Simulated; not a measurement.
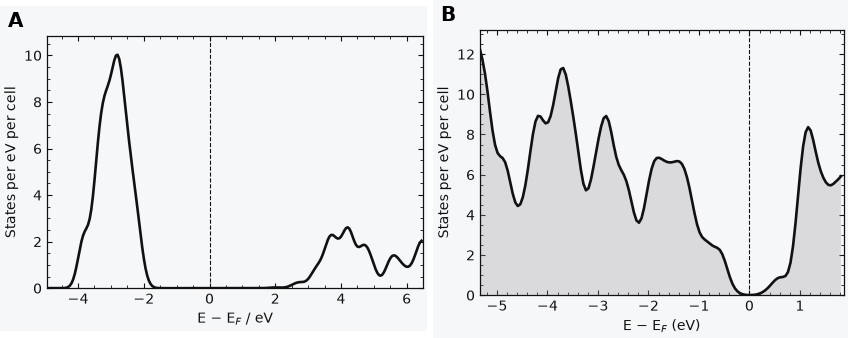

Two computed total densities of states (energies from the Fermi level, put mid-gap where there is a gap; curves built from the levels of the k mesh are broadened by Gaussians of 0.3 to 0.4 eV).

Match each plot to its system.
1. SrO, space group P6_3/mmc, 4 atoms in the cell, uniaxial (z) strain −3.7%; HSE06, the program
2. Y₂Ti₂S₂O₅, space group I4/mmm, 11 atoms in the cell; LDA, the program

A is 1 (SrO: gap 4.0 eV, 4 atoms in the cell); B is 2 (Y₂Ti₂S₂O₅: gap 0.7 eV, 11 atoms in the cell).

Timing: of two timed runs behind this, the shorter needed 6.3 s of wall time and the longer 28 s, on 4 threads of AMD EPYC 9R45 (Zen 5) or Arm Neoverse V2. Shared hosts; development build.
